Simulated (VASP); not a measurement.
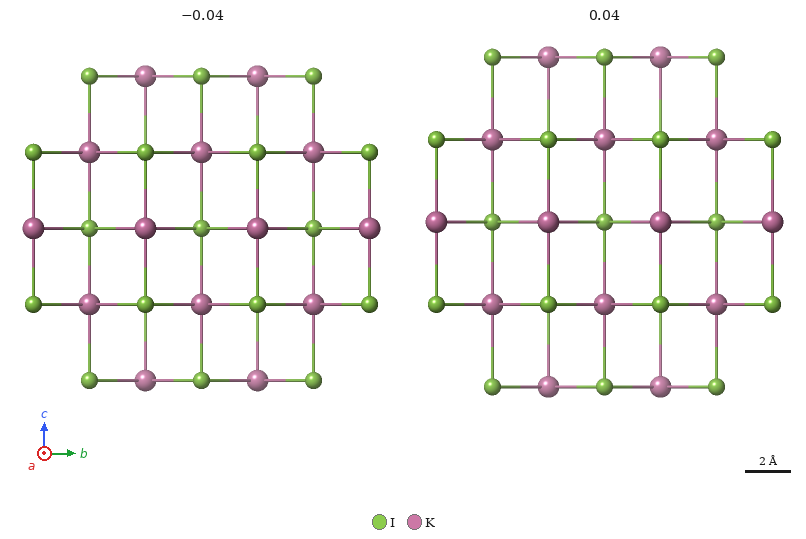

Solid KI (set up in I4/mmm), held at several strains, with the atoms relaxed (per unit of the tabulated number the cell is strained by 1.0 along c). The picture shows the first and the last member. The picture is a ball-and-stick view of the conventional cell (2 times the calculation's cell), repeated 1 × 2 × 1 with one cell outlined, seen along the a axis. Lengths and directions refer to the drawn axes.

Computed with VASP 6.6.1: PBE, VASP PAW PBE potentials, recommended. (plane-wave cutoff 520 eV; k-point mesh 7 × 7 × 7; occupations fermi-dirac; smearing width 0.05 eV; no spin polarisation)

| strain | energy (meV/atom) |
| --- | --- |
| −0.04 | 15.18 |
| −0.02 | ? |
| −0.01 | 2.17 |
| 0.0 | 0.00 |
| 0.01 | −1.31 |
| 0.02 | −1.87 |
| 0.04 | −1.11 |

Fill in the missing row.

A parabola through three neighbouring rows (−0.04, −0.01, 0.0) gives, with Lagrange weights, (0.1667)(15.18) + (1.3333)(2.17) + (−0.5000)(0.00) = 5.42 meV/atom. The calculation gives 5.33 meV/atom. The estimate is 0.09 meV/atom too high. The lowest tabulated energy lies at 0.02, so the unstrained cell isn't a minimum along this strain at this level. From the first member to the last: I–K 3.391 → 3.674 Å.

The whole series:

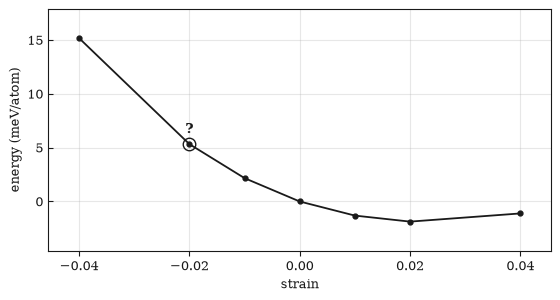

Run times: 7 timed runs behind this (PBE relaxation; inputs of 2 atoms) needed 22 to 42 s of wall time each (median 38 s), on one MPI rank of Intel Xeon Platinum 8375C (Ice Lake). Launch command: `mpirun -np 1 vasp_std > vasp.out`. The hosts were shared with other jobs, which can slow a run.
